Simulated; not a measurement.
System: BiTe, space group R-3m (No. 166).

Structure:
```xyz
2
Lattice="2.4227 1.3988 3.3173 -2.4227 1.3988 3.3173 0.0000 -2.7975 3.3173" Properties=species:S:1:pos:R:3 pbc="T T T"
Bi    0.0000    0.0000    4.9759
Te    0.0000    0.0000    0.0000
```

Calculation: biaxial strain in the xy plane and strain along z of a crystal, fractional coordinates fixed, by plane-wave density functional theory with PAW datasets, free energies less that of the undisturbed cell. Level: PBEsol, no spin polarisation.

wave cutoff 420 eV; k mesh 12×12×12; occupations Gaussian; smearing width 0.15 eV; k shift (0, 0, 0) (mesh steps); start as given.

Describe the result: the map of the energy change over strain zz and strain xx = yy. The grid: strain zz −0.05, −0.025, 0, 0.025, 0.05 ; strain xx = yy −0.05, −0.025, 0, 0.025, 0.05.

At the origin a neighbouring grid point lies 11 meV/atom lower, so the given structure isn't at the minimum of this landscape. The energy change is least, −14 meV/atom, at strain zz of −0.05 and strain xx = yy of 0, and largest, 168 meV/atom, at strain zz of 0.05 and strain xx = yy of 0.05. Near the origin the softest direction lies along strain zz, turned by about 18° so that strain xx = yy takes the opposite sign; the curvature across the valley is 17.2 times that along it.

Energy change (meV/atom); rows strain xx = yy, columns strain zz:
|  | −0.05 | −0.025 | 0 | 0.025 | 0.05 |
| --- | --- | --- | --- | --- | --- |
| −0.05 | 51 | 29 | 14 | 3 | −3 |
| −0.025 | −3 | −10 | −11 | −7 | 0 |
| 0 | −14 | −10 | 0 | 15 | 33 |
| 0.025 | 11 | 24 | 42 | 64 | 90 |
| 0.05 | 65 | 84 | 108 | 136 | 168 |

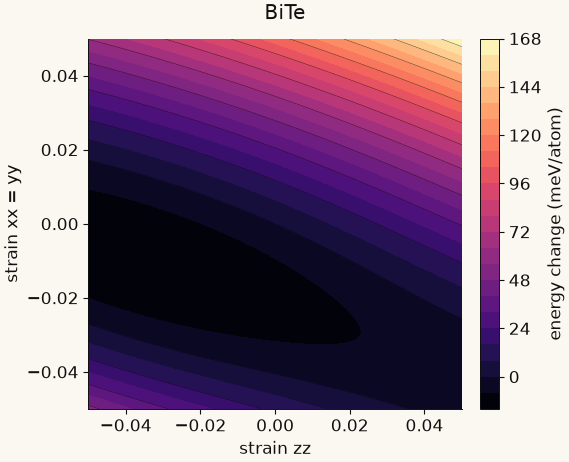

Limits of the calculation: reference crystal is not relaxed.

Time and hardware: 23 of the runs behind this (PBEsol single point; inputs of 2 atoms) took 9.4 to 29 s of wall time each (median 12 s), on one thread of Arm Neoverse V2 or Intel Xeon at 2.5 GHz (Skylake/Cascade Lake). Launch command: `dft run input.yaml --threads 1 --pin off --max-ram 2560MiB --backend cpu --events-out ev --progress --plain --runs-dir out`. The hosts were shared with other jobs. The program was a development build.
